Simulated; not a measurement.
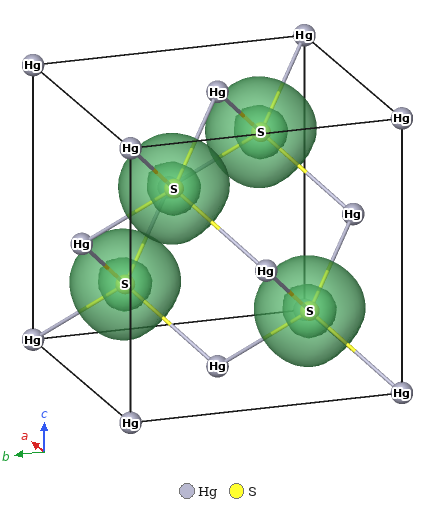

*HgS. Isosurface of the ELF at 0.7 (green), seen at an oblique angle. Core shells and regions of very low density are left out. Sticks mark near contacts.*

Space group F-43m.

The calculation used DFT, PBEsol, PAW with the program's default frozen-core files, scalar-relativistic; relaxation of cell and atoms.

Core electrons are frozen (PAW), and the valence fields are smoothed inside the atomic spheres.

Identify the bonds, lone pairs and shells in this picture.

Answer. The surface consists of four regions wrapped around S (the valence shell of each), counted in one cell of 8 atoms. Regions shared between cells count once.

Values along some short contacts:
Hg–S (2.54 Å): the ELF peaks at about 0.90 in the valence shell of S, 0.8 Å from its nucleus, and drops to about 0.20 between the two atoms.

A run of the PBEsol relaxation behind this (2 atoms in its input) took 15 s on one thread of Intel Xeon Platinum 8488C (Sapphire Rapids), with a peak memory of 0.4 GiB. The host was shared, and the program was a development build.
